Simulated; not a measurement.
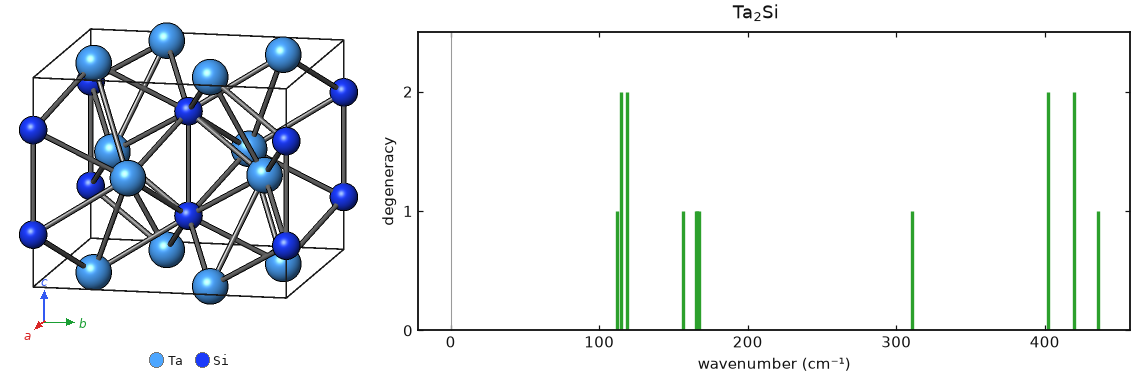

The figure shows the zone-centre optical phonon frequencies (the three acoustic modes are left out) for Ta₂Si, space group I4/mcm (No. 140). The conventional cell is drawn beside the plot.

Starting cell:
```cif
data_structure
_symmetry_space_group_name_H-M 'P 1'
_symmetry_Int_Tables_number 1
_cell_length_a 5.0189
_cell_length_b 5.0189
_cell_length_c 5.0189
_cell_angle_alpha 104.605
_cell_angle_beta 104.605
_cell_angle_gamma 119.715
_cell_volume 94.95
loop_
_atom_site_label
_atom_site_type_symbol
_atom_site_fract_x
_atom_site_fract_y
_atom_site_fract_z
_atom_site_occupancy
Ta1 Ta 0.66258 0.83742 0.50000 1
Ta2 Ta 0.83742 0.33742 0.17484 1
Ta3 Ta 0.33742 0.16258 0.50000 1
Ta4 Ta 0.16258 0.66258 0.82516 1
Si1 Si 0.25000 0.25000 0.00000 1
Si2 Si 0.75000 0.75000 0.00000 1
```

How it was computed, with an electronic-structure code: harmonic phonon frequencies at the zone centre with atoms at rest in the given cell, without the long-range term of polar modes, the three translations left out, imaginary frequencies are negative; plane waves with PAW datasets, Γ-centred k mesh. Level: PBEsol, no spin polarisation.

wave cutoff 420 eV; k mesh 10×10×10; occupations Fermi–Dirac; smearing width 0.15 eV; pressure 0 GPa; phonon method linear response.

Question: What do the frequencies say about stability?

Answer: No frequency is imaginary, so the structure is stable to these displacements (zone-boundary modes weren't tested here).

Question: What is the highest frequency?

Answer: The highest mode lies at 435.7 cm⁻¹.

Caveats: metal sensitive to the k mesh.

The computed values:

| frequency (cm⁻¹) |
| --- |
| 112.3 |
| 114.7 |
| 114.7 |
| 118.5 |
| 118.5 |
| 156.7 |
| 165.5 |
| 165.8 |
| 167.0 |
| 310.4 |
| 402.4 |
| 402.4 |
| 419.7 |
| 419.7 |
| 435.7 |

Time and hardware: a run of the PBEsol phonon calculation behind this took 18 min of wall time on 2 threads of AMD EPYC (Zen 3), with a peak memory of 4.9 GiB. Command: `dft run input.yaml --threads 2 --pin off --max-ram 7168MiB --backend cpu --events-out ev --progress --plain --runs-dir out`. The host was shared, and the program was a development build.
